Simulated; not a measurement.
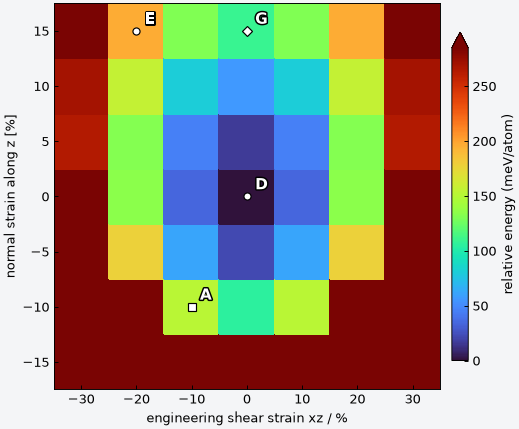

CdS₂ (Pa-3, No. 205; 12 atoms in the cell). The energy is mapped over two homogeneous strains (x, y and z along the cube axes). Coordinates scanned: (1) engineering shear strain xz; (2) normal strain along z. Nothing is relaxed (fractional coordinates fixed). The scan uses a 7 × 7 grid; 28 points were computed and 21 follow by symmetry. Points are written as (first, second). All energies are given in meV/atom relative to the lowest grid point. The band gap closes in part of the range. Theory: DFT LDA, scalar-relativistic, plane waves, PAW. Settings: cutoff 420 eV, k-mesh 6×6×6, gaussian smearing 0.05 eV, no spin polarisation.

The picture shows one coloured cell a grid point, one colour for all values above the top of the scale, lettered points.

Question: Which space group has the cell at each letter?

Answer: A: P2_1/c; D: Pa-3; E: P2_1/c; G: Pbca.

Question: What kind of point is each of A, D: minimum, saddle, maximum or slope?

Answer: A: on a slope; D: minimum. (In these two coordinates alone; a stationary point may lie a little off the grid point.)

Run time: the run behind this (12 atoms in its input) took 9.1 min of wall time on 4 threads of Arm Neoverse V2. Command: `dft run input.yaml --threads 4 --pin off --max-ram 8192MiB --backend cpu --events-out ev --progress --plain --runs-dir out`. The host was shared with other jobs. The program was a development build.
